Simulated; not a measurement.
Input

```
crystal:
  lattice:
    - [3.9725052574, 0.0, -5.830770831]
    - [-3.9725052574, 0.0, -5.830770831]
    - [0.0, 8.6713335263, -2.9153854155]
  atoms:
    - { symbol: Ba, position: [0.329195786, 0.329195786, 0.6666666667] }
    - { symbol: Ba, position: [0.1625291194, 0.1625291194, 0.3333333333] }
    - { symbol: Ba, position: [0.9958624527, 0.9958624527, 0.0] }
    - { symbol: Ba, position: [0.829195786, 0.829195786, 0.6666666667] }
    - { symbol: Ba, position: [0.6625291194, 0.6625291194, 0.3333333333] }
    - { symbol: Ba, position: [0.4958624527, 0.4958624527, 1.0] }
    - { symbol: Ti, position: [0.8211042991, 0.3211042991, 0.6666666667] }
    - { symbol: Ti, position: [0.6544376325, 0.1544376325, 0.3333333333] }
    - { symbol: Ti, position: [0.4877709658, 0.9877709658, 0.0] }
    - { symbol: Ti, position: [0.3211042991, 0.8211042991, 0.6666666667] }
    - { symbol: Ti, position: [0.1544376325, 0.6544376325, 0.3333333333] }
    - { symbol: Ti, position: [0.9877709658, 0.4877709658, 0.0] }
    - { symbol: S, position: [0.6772869823, 0.1772869823, 0.82774156] }
    - { symbol: O, position: [0.5106203157, 0.0106203157, 0.4944082266] }
    - { symbol: O, position: [0.343953649, 0.843953649, 0.1610748933] }
    - { symbol: O, position: [0.1772869823, 0.6772869823, 0.82774156] }
    - { symbol: O, position: [0.0106203157, 0.5106203157, 0.4944082266] }
    - { symbol: O, position: [0.843953649, 0.343953649, 0.1610748933] }
    - { symbol: O, position: [0.757824429, 0.257824429, 0.5055917734] }
    - { symbol: O, position: [0.5911577623, 0.0911577623, 0.17225844] }
    - { symbol: O, position: [0.4244910956, 0.9244910956, 0.8389251067] }
    - { symbol: O, position: [0.257824429, 0.757824429, 0.5055917734] }
    - { symbol: O, position: [0.0911577623, 0.5911577623, 0.17225844] }
    - { symbol: O, position: [0.9244910956, 0.4244910956, 0.8389251067] }
    - { symbol: O, position: [0.5913051702, 0.5913051702, 0.6666666667] }
    - { symbol: O, position: [0.4246385035, 0.4246385035, 0.3333333333] }
    - { symbol: O, position: [0.2579718369, 0.2579718369, 1.0] }
    - { symbol: O, position: [0.0913051702, 0.0913051702, 0.6666666667] }
    - { symbol: O, position: [0.9246385035, 0.9246385035, 0.3333333333] }
    - { symbol: O, position: [0.7579718369, 0.7579718369, 1.0] }
  host:
    lattice:
      - [3.9725052574, 0.0, 0.0]
      - [0.0, 2.8904445088, 2.9153854155]
      - [0.0, -2.8904445088, 2.9153854155]
    atoms:
      - { symbol: Ba, position: [0.0, 0.0082750946, 0.0082750946] }
      - { symbol: Ti, position: [0.5, 0.5244580684, 0.5244580684] }
      - { symbol: O, position: [0.5, 0.9731675953, 0.4899429154] }
      - { symbol: O, position: [0.5, 0.4899429154, 0.9731675953] }
      - { symbol: O, position: [0.0, 0.4840563263, 0.4840563263] }
basis:
  ecutwfc: 420
  xc_grid: 2
kpoints:
  mp_grid: { grid: [2, 2, 2], shift: [0.5, 0.5, 0.5] }
hamiltonian:
  xc: pbe
scf:
  occupations: { method: gaussian, width: 0.02 }
output:
  forces: true
  stress: false
  eigenvalues: true
  charged_corrections: { defect_position: [0.67728698, 0.17728698, 0.82774156] }
  write_density: true
  write_potential: true
  elf: true
  volumetric_format: npy
relax:
  adjacent_minimum: "off"
  f_tol: 0.03
  max_steps: 40
```

Command:

```sh
dft run input.yaml --threads 8 --pin off --max-ram 16384MiB --backend cpu --events-out ev --progress --plain --runs-dir out
```

The fields are those of the relaxed geometry.

Computed without spin polarisation.

Theory: DFT PBE, scalar-relativistic, plane waves, PAW.

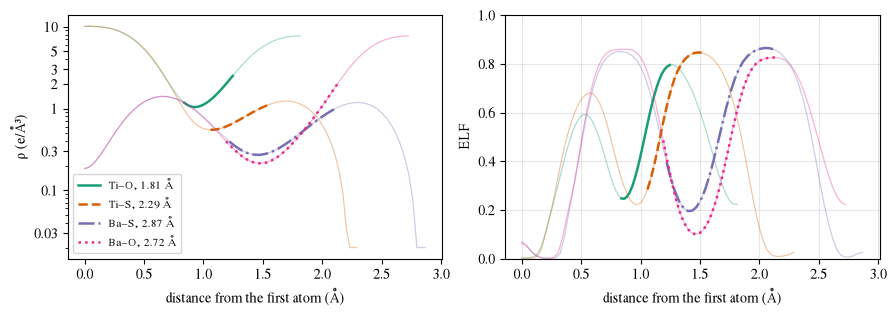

Ba6Ti6SO17 (cell with a defect). Valence pseudo-density and ELF along straight lines between neighbouring atoms. Thin, pale parts lie inside the atomic spheres.

In a PAW calculation such maps are meaningful between the atoms, not at the nuclei.

**What can be read from the curves?**

Ti–O (1.81 Å): the density is about 1 e/Å³ at the midpoint; the ELF peaks at about 0.80 in the valence shell of O, 0.5 Å from its nucleus, and is about 0.25 at the midpoint; no shared electron pair shows on this line.
Ti–S (2.29 Å): ρ is about 0.57 e/Å³ halfway; the ELF peaks at about 0.85 in the valence shell of S, 0.8 Å from its nucleus, and is about 0.45 at the midpoint.
Ba–S (2.87 Å): the density is about 0.27 e/Å³ at the midpoint; the ELF peaks at about 0.85 in the valence shell of S, 0.8 Å from its nucleus, and drops to about 0.20 between the two atoms; an ionic contact with no shared pair.
Ba–O (2.72 Å): the density is about 0.24 e/Å³ at the midpoint; the ELF is about 0.15 at the midpoint; an ionic contact with no shared pair.

Cost: the PBE relaxation behind this (30 atoms in its input) needed 39 s of wall time on 8 threads of Arm Neoverse V1, with a peak memory of 1.2 GiB. The machine was shared, and the program was a development build.
